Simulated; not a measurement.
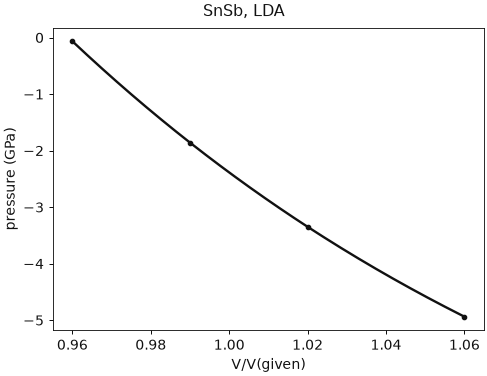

Plotted: pressure against V/V(given) for SnSb, space group R-3m (No. 166).

The given structure:
```cif
data_structure
_symmetry_space_group_name_H-M 'P 1'
_symmetry_Int_Tables_number 1
_cell_length_a 4.3536
_cell_length_b 4.3536
_cell_length_c 4.3536
_cell_angle_alpha 59.290
_cell_angle_beta 59.290
_cell_angle_gamma 59.289
_cell_volume 57.41
loop_
_atom_site_label
_atom_site_type_symbol
_atom_site_fract_x
_atom_site_fract_y
_atom_site_fract_z
_atom_site_occupancy
Sn1 Sn 0.00000 0.00000 0.00000 1
Sb1 Sb 0.50000 0.50000 0.50000 1
```

Calculation: periodic Kohn-Sham DFT of a crystal at fixed atoms, scaled to the stated factor times the given cell; pressure positive in compression. Level: LDA.

method frozen-core PAW; relativity scalar; k mesh 12×12×12; occupations Fermi–Dirac; smearing width 0.05 eV; wave cutoff 420 eV; PAW set soft_2.

V(given) is 28.70 Å³/atom.

From this curve and the settings, what does the calculation give for the largest field gradient Vzz at the same points?

The largest field gradient Vzz falls from 0.547 1e21 V/m² at V/V(given) 0.96 to 0.384 1e21 V/m² at 1.06.

```tsv
V/V(given)	largest field gradient Vzz (1e21 V/m²)
0.96	0.547
0.99	0.488
1.02	0.440
1.06	0.384
```

Limits of the calculation: PAW files made with PBE; field gradient without spin-orbit coupling on heavy atoms; no gap: field gradients move with the k mesh; no spin-orbit coupling on heavy atoms; the volumes run don't bracket the minimum of the energy, so any equilibrium value is extrapolated; the atomic fractions, and in a volume scan the shape, are frozen while scaling, which makes layered, chain and framework solids too stiff.

Cost: 4 timed runs behind this (inputs of 2 atoms) needed 11 to 13 s of wall time each, on one thread of Arm Neoverse V2. Launch command: `dft run input.yaml --threads 1 --pin off --max-ram 3072MiB --backend cpu --events-out ev --progress --plain --runs-dir out`. The hosts were shared, so the times are rough. The program was a development build.
